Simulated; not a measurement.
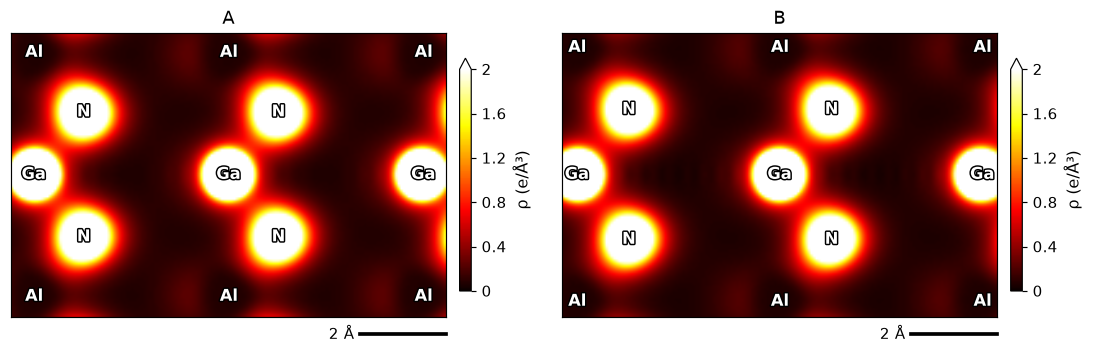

Al3GaN4. The valence pseudo-density of two cells that differ in size, on the (11̄0) plane of each (indices in the axes of the calculation cell), at one length scale and on one colour scale: B has 10.3 Å³ an atom and A 9.2.

Theory: DFT PBE, scalar-relativistic, plane waves, PAW.

Core electrons are frozen (PAW), and the valence fields are smoothed inside the atomic spheres.

The larger cell:

```
CELL_PARAMETERS angstrom
4.18553 0.00000 0.00000
0.00000 4.18553 0.00000
0.00000 0.00000 4.72547
ATOMIC_POSITIONS crystal
Al 0.50000 0.50000 0.00000
Al 0.50000 0.00000 0.50000
Al 0.00000 0.50000 0.50000
Ga 0.00000 0.00000 0.00000
N 0.74405 0.74405 0.25595
N 0.74405 0.25595 0.74405
N 0.25595 0.74405 0.74405
N 0.25595 0.25595 0.25595
```

The smaller cell: a = 4.022 Å, b = 4.022 Å, c = 4.541 Å, α = 90.00°, β = 90.00°, γ = 90.00°.

Q: What does the compression do to the bonding and the properties?

A: From the larger cell to the smaller, Ga–N goes from 1.94 to 1.86 Å, and the density at its midpoint from 0.75 to 0.86 e/Å³; Al–N goes from 1.88 to 1.81 Å, and the density at its midpoint from 0.69 to 0.78 e/Å³; the pressure goes from 10 to 45 GPa.

Cost: two timed runs behind this (PBE single point; inputs of 8 atoms) took 13 s of wall time each, on 2 threads of Intel Xeon at 2.5 GHz (Skylake/Cascade Lake). Launch command: `dft run input.yaml --threads 2 --pin off --max-ram 4096MiB --backend cpu --events-out ev --progress --plain --runs-dir out`. The hosts were shared, and the program was a development build.
